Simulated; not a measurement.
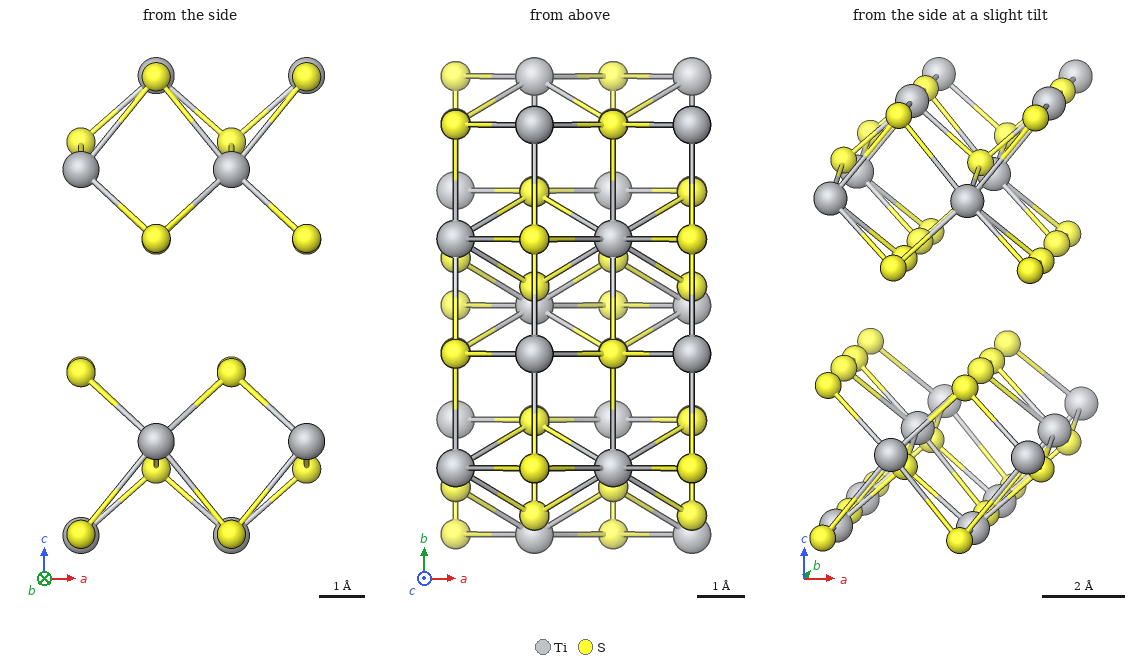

A ball-and-stick picture of a periodic slab, seen from the side, from above and from the side at a slight tilt. The surface normal points up in side views; the vacuum is left out. 2×2 cells are drawn in the plane, with atoms at the edges repeated.

The cell holds 4 Ti, 8 S. The slab was cut from bulk TiS3 (P2_1/m).

Question: Which atoms terminate the two faces?

Answer: The top face ends in S and Ti, the bottom face in S and Ti. The two faces are alike.

Question: What height do the atoms span?

Answer: About 10 Å from the lowest to the highest atom.

Question: State the number of planes and their content from above.

Answer: Eight planes: TiS / S / Ti / S / S / Ti / S / TiS.

Question: Along which plane was the crystal cut?

Answer: (0 0 1).

The cell started as a structure based on an entry of the Crystallography Open Database, from which, or from its relaxed cell, a slab was cut. The atoms were relaxed in a fixed cell with the program, DFT PBE+D3(BJ), scalar-relativistic, plane waves, PAW.

Time and hardware: the PBE+D3(BJ) relaxation behind this (12 atoms in its input) needed 8.3 min of wall time on one thread (processor not recorded). The program was a development build.
